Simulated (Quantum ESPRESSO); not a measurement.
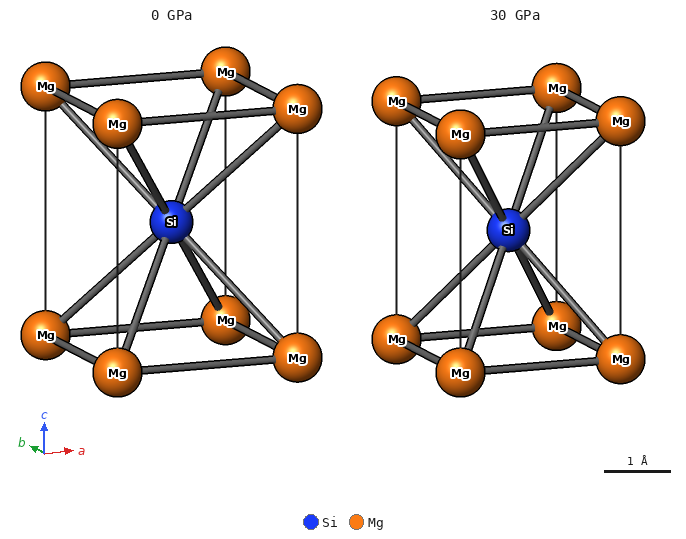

Solid MgSi (set up in P4/mmm), relaxed (cell and atoms) at several target pressures. The picture shows the first and the last member. A ball-and-stick model of the cell of the calculation, seen slightly off an axis.

Computed with Quantum ESPRESSO 7.5: PBEsol, GBRV 1.5 PBEsol. Set-up: plane-wave cutoff 707.5 eV; k-point mesh 9 × 9 × 7; occupations fermi-dirac; smearing width 0.05 eV; no spin polarisation.

```json
{"pressure (GPa)": "0", "volume (Å³/atom)": "17.126", "a (Å)": "2.967", "c (Å)": "3.891"}
{"pressure (GPa)": "2", "volume (Å³/atom)": "16.635", "a (Å)": "2.934", "c (Å)": "3.865"}
{"pressure (GPa)": "5", "volume (Å³/atom)": "?", "a (Å)": "?", "c (Å)": "?"}
{"pressure (GPa)": "10", "volume (Å³/atom)": "15.139", "a (Å)": "2.813", "c (Å)": "3.826"}
{"pressure (GPa)": "20", "volume (Å³/atom)": "13.836", "a (Å)": "2.705", "c (Å)": "3.782"}
{"pressure (GPa)": "30", "volume (Å³/atom)": "12.963", "a (Å)": "2.638", "c (Å)": "3.725"}
```

> One row is withheld. What does the calculation give there?

Murnaghan's form V = V₀(1 + B′P/B₀)^(−1/B′), with V₀ = 17.126 Å³ from the row at zero pressure, fits the other rows with B₀ = 65.0 GPa and B′ = 3.33 (largest miss 0.021 Å³). At 5 GPa it gives 17.126 × (1 + 3.33 × 5/65.0)^(−1/3.33) = 15.992 Å³ per atom. The calculation gives 15.980 Å³/atom (a = 2.880 Å, c = 3.853 Å). The estimate is 0.012 Å³/atom too high. From the first member to the last: Si–Si 2.967 → 2.638 Å, Mg–Mg 2.967 → 2.638 Å, Mg–Si 2.861 → 2.636 Å.

The whole series:

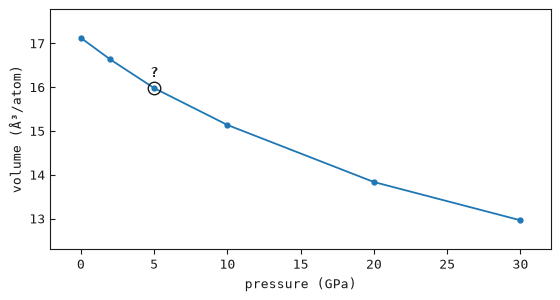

Whether another phase lies lower wasn't checked.

Time and hardware: 6 timed runs behind this (PBEsol cell relaxation; inputs of 2 atoms) took 85 s to 2 min of wall time each (median 1.7 min), on 2 MPI ranks of Intel Xeon Platinum 8259CL (Skylake/Cascade Lake). Launch command: `OMP_NUM_THREADS=1 mpirun -n 2 pw.x -nk 2 -in pw.in > pw.out`. The hosts were shared with other jobs, which can slow a run.
